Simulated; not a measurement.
# Run report: Ba2LaNbO6, molecular dynamics

System: Ba2LaNbO6 (C2/m, 10 atoms in the cell).
Method: DFT with PBE, PAW plane waves, no spin polarisation.

The structure derives from an entry of the Crystallography Open Database.

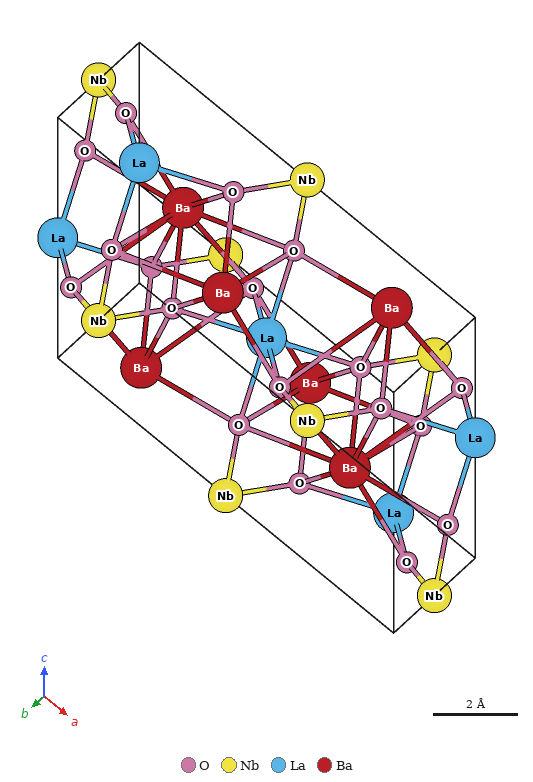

Fig. 1: The starting structure (ball-and-stick view of the cell 2 times as large as that of the calculation, set on its symmetry axes, seen at an oblique angle).

Input:
```yaml
crystal:
  lattice:
    - [3.024683, 3.024236, 4.27166]
    - [3.024683, -3.024236, 4.27166]
    - [3.076576, 3.024236, -4.27166]
  atoms:
    - { symbol: O, position: [0.28, 0.582, 0.302] }
    - { symbol: O, position: [0.72, 0.418, 0.698] }
    - { symbol: Nb, position: [0.5, 0.5, 1.0] }
    - { symbol: La, position: [0.0, 0.5, 0.5] }
    - { symbol: Ba, position: [0.7516, 0.9953, 0.2437] }
    - { symbol: Ba, position: [0.2484, 0.0047, 0.7563] }
    - { symbol: O, position: [0.271, 0.963, 0.192] }
    - { symbol: O, position: [0.229, 0.537, 0.808] }
    - { symbol: O, position: [0.729, 0.037, 0.808] }
    - { symbol: O, position: [0.771, 0.463, 0.192] }
kpoints:
  mp_grid: { grid: [3, 4, 3] }
magnetization:
  spin_polarized: false
scf:
  occupations: { method: cold, width: 0.15 }
hamiltonian:
  pseudopotentials: { kind: paw }
  xc: pbe
basis:
  ecutwfc: 420
md:
  timestep: 1.0
  n_steps: 20
  ensemble: npt_langevin
  temperature: 1200.0
  initial_velocities: maxwell_boltzmann
  seed: 666726
  pressure: 10.0
```

Launched with:
```bash
dft run input.yaml --threads 2 --pin off --max-ram 2560MiB --backend cpu --events-out ev --progress --plain --runs-dir out
```

The program's output:
```
Warning: md: disabling space-group detection — thermal motion breaks the input geometry's symmetry, so no spatial operation reduces the k-mesh or symmetrises the density; time reversal is kept, so that k and −k are solved as one point where they differ and the mesh holds both, and exact exchange and, on two spinor components, a DFT+U term hold to it where the run has them: on two components no moment then forms, and a state that bears one, which a typed moment (crystal.atoms[].spin; refused beside efield: under a hybrid functional) reaches, can lie lower, under hf by electronvolts; crystal.symmetry.detect: false (a key that needs symmetry detection or time reversal refuses this as the deck is read) with time_reversal: false beside it drops time reversal too
Engine: dft, aarch64-unknown-linux-gnu
Pseudopotentials: kind: paw
Pseudopotential: O, paw, valence charge 6, recommended cutoff 420 eV (normal), O.paw
Pseudopotential: Nb, paw, valence charge 13, recommended cutoff 420 eV (normal), Nb.paw
Pseudopotential: La, paw, valence charge 11, recommended cutoff 420 eV (normal), La.paw
Pseudopotential: Ba, paw, valence charge 10, recommended cutoff 420 eV (normal), Ba.paw
Functional definition: PBE
  parameter kappa = 0.804
  parameter beta = 0.06672455060314922
  exchange = pbe_x(kappa = kappa, mu = beta*pi^2/3)
  correlation = pbe_c(beta = beta)
Crystal: 10 atoms, lattice volume = 157.638 Å³
Basis set: ecut = 420 eV (smoothed over ±3.0 %; plane waves to 437.0 eV, density to 1747.9 eV), 3285 PW (Γ), exchange–correlation on 90×90×90 points (8 copies of the dense FFT grid, shifted against one another)
Bands: 50, of which v1, the nominal top of the filled ones, is band 40 counted from 1 (39 counted from 0)
Symmetry: 1 space group operations
k-points: 19 of 36 (time reversal used)
Non-local potential: O, projectors of the file, l = 0: 2, l = 1: 2, l = 2: 1
Non-local potential: Nb, projectors of the file, l = 0: 3, l = 1: 2, l = 2: 2, l = 3: 1
Non-local potential: La, projectors of the file, l = 0: 3, l = 1: 2, l = 2: 2, l = 3: 3
Non-local potential: Ba, projectors of the file, l = 0: 3, l = 1: 2, l = 2: 2, l = 3: 2
PAW form: soft (Blöchl's): semilocal exchange-correlation on the pseudo side does not see the compensation charge
PAW one-centre angular grid: O, 110 points (default); XC on 64 Gauss nodes
PAW one-centre angular grid: Nb, 590 points (default); XC on 64 Gauss nodes
PAW one-centre angular grid: La, 590 points (default); XC on 64 Gauss nodes
PAW one-centre angular grid: Ba, 194 points (default); XC on 64 Gauss nodes
Initial density: superposition of atomic densities (neutral atoms: chi_scale 0, normalization atom), corrected by the library's trained network
Initial wavefunctions: pseudopotential atomic-orbital guess
Functional: x = pbe(κ = 0.804, μ = 0.2195149727645171), c = pbe(β = 0.06672455060314922)
SCF iter   1: F=—  HF=-26120.634124 eV  |F-HF|=—  |Δ(HF+E_count)|=         —  Δρ=1.15e-3  dr2=9.79e-4  ethr=1.77e-3  ⟨swp⟩=9.1  Hψ=4431  notcnv=0
preconditioner: auto → Resta (q_TF=auto, 2.437 Å⁻¹)  ε∞=4.9  [insulator: Δε(μ)=3.077 eV  Ē_g=12.108 eV  σ=0.150 eV  W_gap=1.00  n_scr=44 (ndim 8)  ℏωp=24.0 eV  f_vac=0.001  D(μ)=0.00/eV (n_scr^D=0)  ε∞_Penn≈4.9]
SCF iter   2: F=—  HF=-26120.635912 eV  |F-HF|=—  |Δ(HF+E_count)|=   1.79e-3  S|Δr|=    0.00e0  Δρ=8.58e-4  dr2=7.02e-4  ethr=1.22e-6  ⟨swp⟩=3.3  Hψ=2415  notcnv=0
SCF iter   3: F=—  HF=-26120.636100 eV  |F-HF|=—  |Δ(HF+E_count)|=   1.88e-4  S|Δr|=    0.00e0  Δρ=3.97e-4  dr2=9.78e-5  ethr=8.77e-7  ⟨swp⟩=2.0  Hψ=1196  notcnv=0
SCF iter   4: F=—  HF=-26120.636428 eV  |F-HF|=—  |Δ(HF+E_count)|=   3.28e-4  S|Δr|=    0.00e0  Δρ=1.49e-4  dr2=2.69e-5  ethr=1.22e-7  ⟨swp⟩=2.0  Hψ=1565  notcnv=0
SCF iter   5: F=—  HF=-26120.636428 eV  |F-HF|=—  |Δ(HF+E_count)|=   2.34e-7  S|Δr|=    0.00e0  Δρ=5.40e-5  dr2=3.70e-6  ethr=3.36e-8  ⟨swp⟩=2.0  Hψ=1350  notcnv=0
SCF iter   6: F=—  HF=-26120.636550 eV  |F-HF|=—  |Δ(HF+E_count)|=   1.22e-4  S|Δr|=    0.00e0  Δρ=1.17e-5  dr2=2.59e-7  ethr=4.62e-9  ⟨swp⟩=2.1  Hψ=1320  notcnv=0
SCF iter   7: F=—  HF=-26120.636550 eV  |F-HF|=—  |Δ(HF+E_count)|=   6.78e-8  S|Δr|=    0.00e0  Δρ=4.85e-6  dr2=3.86e-8  ethr=3.23e-10  ⟨swp⟩=2.0  Hψ=1584  notcnv=0
SCF iter   8: F=—  HF=-26120.636550 eV  |F-HF|=—  |Δ(HF+E_count)|=   6.00e-9  S|Δr|=    0.00e0  Δρ=4.90e-6  dr2=3.35e-8  ethr=1.25e-11  ⟨swp⟩=5.0  Hψ=4066  notcnv=0
SCF iter   9: F=-26120.636550 eV  HF=-26120.636550 eV  |F-HF|=3.31e-10  |Δ(HF+E_count)|=   6.04e-9  S|Δr|=    0.00e0  Δρ=7.24e-7  dr2=1.03e-9  ethr=1.25e-11  ⟨swp⟩=3.0  Hψ=3800  notcnv=0
SCF 1 converged in 9 iterations: F = -26120.636550 eV  dr2 = 1.03e-9
  greatest PAW one-centre occupation: 0.999 electrons in one spin orbital (limit 2), on the Nb atom at site 2 (counted from 0), in its partial waves of l = 0
md step     0: t =     0.00 fs  T =  1080.0 K  F+E_penalty+E_count = -26120.63655025 eV  E_kin = 1.396008 eV  conserved = -26109.92480769 eV  P_inst = 8.0028 GPa  V = 157.6383 Å³  selection 1  (9 SCF iters)
Crystal: 10 atoms, lattice volume = 157.653 Å³
Initial density: handed on by an earlier stage of this run
Initial wavefunctions: those handed on with the density
iter 1 solved again at ethr=2.76e-6 eV; its pass at ethr=3.10e-3 eV (dr2=2.21e-3 eV) is discarded
SCF iter   1: F=—  HF=-26120.610585 eV  |F-HF|=—  |Δ(HF+E_count)|=         —  Δρ=1.38e-3  dr2=2.21e-3  ethr=2.76e-6  ⟨swp⟩=2.1  Hψ=5458  notcnv=0
preconditioner: auto → Resta (q_TF=auto, 2.437 Å⁻¹)  ε∞=4.9  [insulator: Δε(μ)=3.077 eV  Ē_g=12.109 eV  σ=0.150 eV  W_gap=1.00  n_scr=44 (ndim 8)  ℏωp=24.0 eV  f_vac=0.001  D(μ)=0.00/eV (n_scr^D=0)  ε∞_Penn≈4.9]
SCF iter   2: F=—  HF=-26120.610344 eV  |F-HF|=—  |Δ(HF+E_count)|=   2.41e-4  S|Δr|=    0.00e0  Δρ=7.88e-4  dr2=7.00e-4  ethr=2.76e-6  ⟨swp⟩=1.0  Hψ=950  notcnv=0
SCF iter   3: F=—  HF=-26120.610310 eV  |F-HF|=—  |Δ(HF+E_count)|=   3.45e-5  S|Δr|=    0.00e0  Δρ=4.23e-4  dr2=2.98e-4  ethr=8.75e-7  ⟨swp⟩=2.0  Hψ=1566  notcnv=0
SCF iter   4: F=—  HF=-26120.610252 eV  |F-HF|=—  |Δ(HF+E_count)|=   5.72e-5  S|Δr|=    0.00e0  Δρ=9.29e-5  dr2=1.23e-5  ethr=3.72e-7  ⟨swp⟩=2.0  Hψ=1577  notcnv=0
SCF iter   5: F=—  HF=-26120.610271 eV  |F-HF|=—  |Δ(HF+E_count)|=   1.88e-5  S|Δr|=    0.00e0  Δρ=3.07e-5  dr2=1.55e-6  ethr=1.53e-8  ⟨swp⟩=2.0  Hψ=1526  notcnv=0
SCF iter   6: F=—  HF=-26120.610392 eV  |F-HF|=—  |Δ(HF+E_count)|=   1.20e-4  S|Δr|=    0.00e0  Δρ=1.05e-5  dr2=1.61e-7  ethr=1.94e-9  ⟨swp⟩=2.4  Hψ=1636  notcnv=0
SCF iter   7: F=—  HF=-26120.610392 eV  |F-HF|=—  |Δ(HF+E_count)|=   4.12e-8  S|Δr|=    0.00e0  Δρ=8.90e-6  dr2=1.08e-7  ethr=2.01e-10  ⟨swp⟩=2.0  Hψ=1633  notcnv=0
SCF iter   8: F=—  HF=-26120.610392 eV  |F-HF|=—  |Δ(HF+E_count)|=   1.08e-8  S|Δr|=    0.00e0  Δρ=2.76e-6  dr2=1.13e-8  ethr=1.35e-10  ⟨swp⟩=2.0  Hψ=1261  notcnv=0
SCF iter   9: F=-26120.610392 eV  HF=-26120.610392 eV  |F-HF|=2.29e-10  |Δ(HF+E_count)|=  4.77e-10  S|Δr|=    0.00e0  Δρ=6.30e-7  dr2=6.04e-10  ethr=1.25e-11  ⟨swp⟩=4.8  Hψ=3381  notcnv=0
SCF 2 converged in 9 iterations: F = -26120.610392 eV  dr2 = 6.04e-10
md step     1: t =     1.00 fs  T =  1133.2 K  F+E_penalty+E_count = -26120.61039178 eV  E_kin = 1.464767 eV  conserved = -26109.92503107 eV  P_inst = 8.2691 GPa  V = 157.6533 Å³  selection 1  (9 SCF iters)
[... from here on the SCF iterations and repeated set-up lines of each step are left out, up to the last step ...]
SCF 3 converged in 9 iterations: F = -26120.577267 eV  dr2 = 1.28e-9
md step     2: t =     2.00 fs  T =  1108.1 K  F+E_penalty+E_count = -26120.57726734 eV  E_kin = 1.432274 eV  conserved = -26109.92475429 eV  P_inst = 8.4879 GPa  V = 157.6742 Å³  selection 1  (9 SCF iters)
SCF 4 converged in 8 iterations: F = -26120.541403 eV  dr2 = 4.24e-9
md step     3: t =     3.00 fs  T =  1005.3 K  F+E_penalty+E_count = -26120.54140345 eV  E_kin = 1.299446 eV  conserved = -26109.92458406 eV  P_inst = 8.6398 GPa  V = 157.6917 Å³  selection 1  (8 SCF iters)
SCF 5 converged in 8 iterations: F = -26120.505559 eV  dr2 = 3.84e-9
md step     4: t =     4.00 fs  T =   942.8 K  F+E_penalty+E_count = -26120.50555932 eV  E_kin = 1.218694 eV  conserved = -26109.92443598 eV  P_inst = 8.8008 GPa  V = 157.7322 Å³  selection 1  (8 SCF iters)
SCF 6 converged in 6 iterations: F = -26120.469683 eV  dr2 = 1.76e-9
md step     5: t =     5.00 fs  T =   859.5 K  F+E_penalty+E_count = -26120.46968321 eV  E_kin = 1.110983 eV  conserved = -26109.92427600 eV  P_inst = 8.9291 GPa  V = 157.7761 Å³  selection 1  (6 SCF iters)
SCF 7 converged in 6 iterations: F = -26120.431436 eV  dr2 = 2.00e-9
md step     6: t =     6.00 fs  T =   826.7 K  F+E_penalty+E_count = -26120.43143552 eV  E_kin = 1.068541 eV  conserved = -26109.92422388 eV  P_inst = 9.1517 GPa  V = 157.7778 Å³  selection 1  (6 SCF iters)
SCF 8 converged in 6 iterations: F = -26120.393790 eV  dr2 = 2.27e-9
md step     7: t =     7.00 fs  T =   809.2 K  F+E_penalty+E_count = -26120.39378983 eV  E_kin = 1.046028 eV  conserved = -26109.92409328 eV  P_inst = 9.4186 GPa  V = 157.7297 Å³  selection 1  (6 SCF iters)
SCF 9 converged in 5 iterations: F = -26120.360469 eV  dr2 = 9.48e-9
md step     8: t =     8.00 fs  T =   821.3 K  F+E_penalty+E_count = -26120.36046904 eV  E_kin = 1.061616 eV  conserved = -26109.92390015 eV  P_inst = 9.6763 GPa  V = 157.6707 Å³  selection 1  (5 SCF iters)
SCF 10 converged in 6 iterations: F = -26120.330605 eV  dr2 = 5.92e-9
md step     9: t =     9.00 fs  T =   842.4 K  F+E_penalty+E_count = -26120.33060511 eV  E_kin = 1.088862 eV  conserved = -26109.92385333 eV  P_inst = 9.9025 GPa  V = 157.6118 Å³  selection 1  (6 SCF iters)
SCF 11 converged in 8 iterations: F = -26120.309056 eV  dr2 = 1.75e-9
md step    10: t =    10.00 fs  T =   810.2 K  F+E_penalty+E_count = -26120.30905579 eV  E_kin = 1.047286 eV  conserved = -26109.92375485 eV  P_inst = 10.0374 GPa  V = 157.5368 Å³  selection 1  (8 SCF iters)
SCF 12 converged in 6 iterations: F = -26120.300838 eV  dr2 = 3.19e-9
md step    11: t =    11.00 fs  T =   834.0 K  F+E_penalty+E_count = -26120.30083823 eV  E_kin = 1.078075 eV  conserved = -26109.92374948 eV  P_inst = 10.1523 GPa  V = 157.4608 Å³  selection 1  (6 SCF iters)
SCF 13 converged in 5 iterations: F = -26120.305586 eV  dr2 = 8.94e-9
md step    12: t =    12.00 fs  T =   917.0 K  F+E_penalty+E_count = -26120.30558578 eV  E_kin = 1.185320 eV  conserved = -26109.92395171 eV  P_inst = 10.2141 GPa  V = 157.4124 Å³  selection 1  (5 SCF iters)
SCF 14 converged in 5 iterations: F = -26120.328662 eV  dr2 = 7.78e-9
md step    13: t =    13.00 fs  T =   918.5 K  F+E_penalty+E_count = -26120.32866225 eV  E_kin = 1.187204 eV  conserved = -26109.92416341 eV  P_inst = 10.0629 GPa  V = 157.4127 Å³  selection 1  (5 SCF iters)
SCF 15 converged in 6 iterations: F = -26120.362049 eV  dr2 = 6.06e-9
md step    14: t =    14.00 fs  T =  1048.4 K  F+E_penalty+E_count = -26120.36204934 eV  E_kin = 1.355107 eV  conserved = -26109.92427639 eV  P_inst = 9.9621 GPa  V = 157.4188 Å³  selection 1  (6 SCF iters)
SCF 16 converged in 5 iterations: F = -26120.394448 eV  dr2 = 7.92e-9
md step    15: t =    15.00 fs  T =  1023.7 K  F+E_penalty+E_count = -26120.39444768 eV  E_kin = 1.323240 eV  conserved = -26109.92449095 eV  P_inst = 9.7123 GPa  V = 157.4207 Å³  selection 1  (5 SCF iters)
SCF 17 converged in 6 iterations: F = -26120.425172 eV  dr2 = 2.90e-9
md step    16: t =    16.00 fs  T =   870.8 K  F+E_penalty+E_count = -26120.42517190 eV  E_kin = 1.125630 eV  conserved = -26109.92435638 eV  P_inst = 9.3236 GPa  V = 157.4532 Å³  selection 1  (6 SCF iters)
SCF 18 converged in 5 iterations: F = -26120.449979 eV  dr2 = 7.19e-9
md step    17: t =    17.00 fs  T =   900.1 K  F+E_penalty+E_count = -26120.44997865 eV  E_kin = 1.163439 eV  conserved = -26109.92434034 eV  P_inst = 9.1120 GPa  V = 157.4944 Å³  selection 1  (5 SCF iters)
SCF 19 converged in 6 iterations: F = -26120.468424 eV  dr2 = 1.66e-9
md step    18: t =    18.00 fs  T =   851.6 K  F+E_penalty+E_count = -26120.46842386 eV  E_kin = 1.100753 eV  conserved = -26109.92433001 eV  P_inst = 8.8344 GPa  V = 157.5519 Å³  selection 1  (6 SCF iters)
SCF 20 converged in 6 iterations: F = -26120.487292 eV  dr2 = 5.42e-9
md step    19: t =    19.00 fs  T =   810.0 K  F+E_penalty+E_count = -26120.48729209 eV  E_kin = 1.047043 eV  conserved = -26109.92427479 eV  P_inst = 8.5023 GPa  V = 157.6758 Å³  selection 1  (6 SCF iters)
Crystal: 10 atoms, lattice volume = 157.820 Å³
iter 1 solved again at ethr=2.13e-6 eV; its pass at ethr=3.10e-3 eV (dr2=1.70e-3 eV) is discarded
SCF iter   1: F=—  HF=-26120.510719 eV  |F-HF|=—  |Δ(HF+E_count)|=         —  Δρ=1.20e-3  dr2=1.48e-3  ethr=2.13e-6  ⟨swp⟩=2.0  Hψ=5614  notcnv=0
preconditioner: auto → Resta (q_TF=auto, 2.436 Å⁻¹)  ε∞=4.9  [insulator: Δε(μ)=3.044 eV  Ē_g=12.191 eV  σ=0.150 eV  W_gap=1.00  n_scr=44 (ndim 8)  ℏωp=24.0 eV  f_vac=0.001  D(μ)=0.00/eV (n_scr^D=0)  ε∞_Penn≈4.9]
SCF iter   2: F=—  HF=-26120.510552 eV  |F-HF|=—  |Δ(HF+E_count)|=   1.67e-4  S|Δr|=    0.00e0  Δρ=6.54e-4  dr2=3.93e-4  ethr=1.85e-6  ⟨swp⟩=2.0  Hψ=1155  notcnv=0
SCF iter   3: F=—  HF=-26120.510539 eV  |F-HF|=—  |Δ(HF+E_count)|=   1.28e-5  S|Δr|=    0.00e0  Δρ=3.32e-4  dr2=1.78e-4  ethr=4.91e-7  ⟨swp⟩=2.0  Hψ=1539  notcnv=0
SCF iter   4: F=—  HF=-26120.510512 eV  |F-HF|=—  |Δ(HF+E_count)|=   2.74e-5  S|Δr|=    0.00e0  Δρ=5.93e-5  dr2=6.15e-6  ethr=2.23e-7  ⟨swp⟩=2.0  Hψ=1566  notcnv=0
SCF iter   5: F=—  HF=-26120.510635 eV  |F-HF|=—  |Δ(HF+E_count)|=   1.23e-4  S|Δr|=    0.00e0  Δρ=2.77e-5  dr2=1.06e-6  ethr=7.69e-9  ⟨swp⟩=2.7  Hψ=1695  notcnv=0
SCF iter   6: F=—  HF=-26120.510635 eV  |F-HF|=—  |Δ(HF+E_count)|=   1.18e-7  S|Δr|=    0.00e0  Δρ=1.67e-5  dr2=3.87e-7  ethr=1.32e-9  ⟨swp⟩=2.0  Hψ=1619  notcnv=0
SCF iter   7: F=—  HF=-26120.510635 eV  |F-HF|=—  |Δ(HF+E_count)|=   2.30e-8  S|Δr|=    0.00e0  Δρ=3.31e-6  dr2=1.68e-8  ethr=4.84e-10  ⟨swp⟩=2.0  Hψ=1668  notcnv=0
SCF iter   8: F=-26120.510635 eV  HF=-26120.510635 eV  |F-HF|=6.29e-10  |Δ(HF+E_count)|=   1.45e-8  S|Δr|=    0.00e0  Δρ=1.27e-6  dr2=2.53e-9  ethr=1.25e-11  ⟨swp⟩=5.1  Hψ=3423  notcnv=0
SCF 21 converged in 8 iterations: F = -26120.510635 eV  dr2 = 2.53e-9
md step    20: t =    20.00 fs  T =   864.0 K  F+E_penalty+E_count = -26120.51063491 eV  E_kin = 1.116796 eV  conserved = -26109.92443693 eV  P_inst = 8.2242 GPa  V = 157.8200 Å³  selection 1  (8 SCF iters)
Basis set: ecut = 420 eV, 3113 PW (Γ), exchange–correlation on 90×90×90 points (8 copies of the dense FFT grid, shifted against one another)
Initial wavefunctions: pseudopotential atomic-orbital guess (no wavefunctions were taken with the density)
iter 1 solved again at ethr=6.24e-7 eV; its pass at ethr=3.10e-3 eV (dr2=4.99e-4 eV) is discarded
SCF iter   1: F=—  HF=-26120.511300 eV  |F-HF|=—  |Δ(HF+E_count)|=         —  Δρ=1.08e-5  dr2=3.29e-8  ethr=6.24e-7  ⟨swp⟩=3.1  Hψ=6945  notcnv=0
eigensolver tolerance schedule: the retry pair's looser diagonalisation over-reported the residual by 15197.27 of it (diagonalisation noise at an unbounded share of the residual, at the tolerance the schedule requests for it); recorded, not acted on — ethr = c·dr2/N_el stays at c = 1.0e-1
preconditioner: auto → Resta (q_TF=auto, 2.436 Å⁻¹)  ε∞=4.9  [insulator: Δε(μ)=3.043 eV  Ē_g=12.191 eV  σ=0.150 eV  W_gap=1.00  n_scr=44 (ndim 8)  ℏωp=24.0 eV  f_vac=0.001  D(μ)=0.00/eV (n_scr^D=0)  ε∞_Penn≈4.9]
SCF iter   2: F=—  HF=-26120.511452 eV  |F-HF|=—  |Δ(HF+E_count)|=   1.52e-4  S|Δr|=    0.00e0  Δρ=5.23e-6  dr2=1.08e-8  ethr=4.11e-11  ⟨swp⟩=3.8  Hψ=1995  notcnv=0
SCF iter   3: F=-26120.511452 eV  HF=-26120.511452 eV  |F-HF|=7.80e-9  |Δ(HF+E_count)|=   2.42e-8  S|Δr|=    0.00e0  Δρ=2.64e-6  dr2=1.76e-9  ethr=1.25e-11  ⟨swp⟩=4.3  Hψ=3311  notcnv=0
SCF 22 converged in 3 iterations: F = -26120.511452 eV  dr2 = 1.76e-9
SCF converged after 3 iterations
Stability not checked: this state was not tested for a lower state beside it, because cold or Methfessel-Paxton smearing, or corrected tetrahedra, fill the levels in a way that the test cannot read (fill_not_monotonic; see scf.lower_state_search)
Free energy (F): -26120.511452 eV
Harris-Foulkes:  -26120.511452 eV  (|F-HF|=7.80e-9)
Internal energy: -26120.511452 eV  (E = F + TS)
E sigma→0 (E₀):  -26120.511452 eV
Fermi energy:    11.286379 eV
Step filling:    the computed levels leave a gap of 3.0428 eV = 20.3 smearing widths at the electron count; against every level under it full and every level over it empty, smearing changes F+E_penalty+E_count by -3.20e-48 meV and its σ→0 estimate by -4.85e-45 meV
--- Per-component energies (eV) ---
  E_band       = -147.875524
  E_kinetic    = 1988.252785
  E_local      = -3971.234806  (includes V_loc(G=0)·N_el)
  E_nonlocal   = 613.317149
  E_hartree    = 1442.991407
  E_xc         = -1102.932546
  E_vxc        = -1208.577449  (∫ρ·V_xc dr)
  E_paw        = -19888.933202  (= ΣΔE_a)
  E_vpaw       = -455.630710  (= ΣTr[D̂ρ^β])
  E_aug_tail   = 0.014608  (compensation charges beyond the density's cutoff)
  E_ewald      = -5201.986847
  E_smearing   = 0.000000  (= −TS)
  E_closure    = -0.000000  (closes the sum)
  Σ components = -26120.511452   (vs F -26120.511452, Δ=0.00e0)
--- Forces (eV/Å), atoms counted from 1 ---
  atom   1  O      0.28906298    -0.59025302    -1.06410103
  atom   2  O      0.59737787     0.53933520     0.59448255
  atom   3  Nb     1.55022723    -3.26126151     1.83085025
  atom   4  La     0.07560806     1.32514566    -0.78200453
  atom   5  Ba     0.20467695    -0.08328524    -0.01920797
  atom   6  Ba    -0.06296449     0.28016427     0.13067651
  atom   7  O     -0.53472434     1.14964947     0.03829251
  atom   8  O      0.54525048     0.91398149    -0.97799088
  atom   9  O     -1.26631496     1.17484004    -0.15461682
  atom  10  O     -1.39820126    -1.44830073     0.40362369
  max |Σ_I F_I| component: 1.56e-5 eV/Å
--- Stress (GPa, compression-positive) ---
        8.737052      -2.119808      -0.816482
       -2.119808       6.484608       0.498344
       -0.816482       0.498343       7.180794
  P = ⅓ Tr σ = 7.4675 GPa (74.675 kbar)
--- MD trajectory: 20 steps, t = 0.0 → 20.0 fs ---
  final state: T = 864.0 K   F+E_penalty+E_count = -26120.51063491 eV   E_kin = 1.116796 eV
  conserved energy: peak-to-peak 1.282e-3 eV (1.282e-4 eV/atom) over 20.0 fs
  cell: V = 157.8200 Å³ at the end; means of 21 rows, the approach among them: V = 157.6006 Å³, P_inst = 9.2103 GPa
  mean static stress (GPa): xx 9.7633  yy 6.0263  zz 9.4288  yz 0.3578  xz -0.5886  xy -0.9104
  the result is of one more SCF, on plane waves selected at the last cell: its energy does not rank with the rows'
```

Results in brief:

| quantity | value |
| --- | --- |
| outcome | finished |
| mean temperature over the second half | 895 K |
| trajectory | 20 steps, 20 fs |
| ensemble | npt_langevin |
| temperature in the input | 1200.0 K |
| time step | 1.0 fs |
| space group of the start (tolerance 0.01 Å) | C2/m (12) |
| electrons treated | 80 |
| potential energy (free energy of the electrons) (last step) | −26120.5115 eV |
| Fermi energy (last step) | 11.286 eV |
| pressure (without the kinetic term) (last step) | 7.47 GPa |
| largest force (length of the vector) (last step) | 4.049 eV/Å |
| hardware | 2 threads of Arm Neoverse V1, 24 GiB of memory available, shared host |
| wall time | 2.7 min (CPU time 5.4 min) |
| peak memory | 0.6 GiB |

So short a trajectory is not equilibrated. The logged temperature at the start can lie below the typed one, since it is counted over all degrees of freedom.
